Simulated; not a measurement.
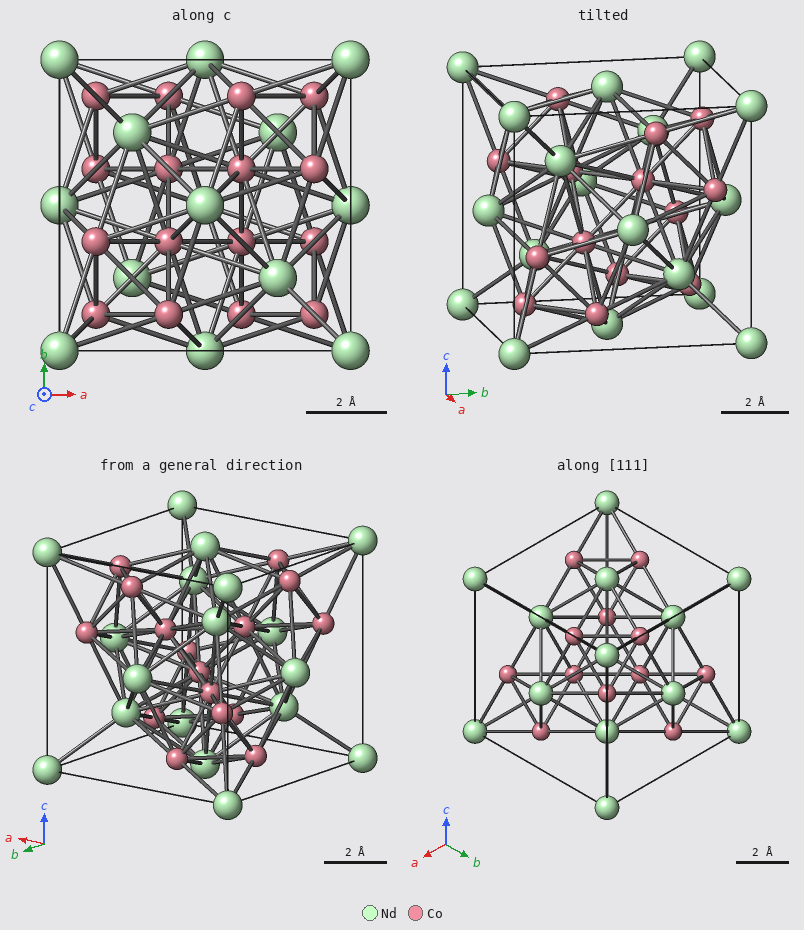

View along the c axis, slightly off an axis, from a general direction and along [111], drawn as a ball-and-stick model. The outline marks the conventional unit cell.

Question: Which compound is drawn?

Answer: NdCo2. The cell holds 8 Nd, 16 Co, counting shared atoms by their share.

Question: Lattice type?

Answer: Face-centred cubic.

Question: What structure family is shown?

Answer: Cubic Laves phase (C15, MgCu₂ type).

Question: Describe the environment of the Co atoms.

Answer: Six Nd and six Co (about 3.0 Å to Nd, 2.6 Å to Co).

Question: Describe the bonded network.

Answer: The bonds build a three-dimensional framework.

The structure comes from a structure as deposited in the Crystallography Open Database. Earlier steps of the study, as a rule a relaxation of our own, may have changed the cell and positions, so they can lie some per cent off the listed ones. It was set up as input for a calculation with the program.

Cost: the run behind this (6 atoms in its input) lasted 43 s of wall time on 2 threads of Arm Neoverse V1, with a peak memory of 0.48 GiB. The host was shared with other jobs. The program was a development build.
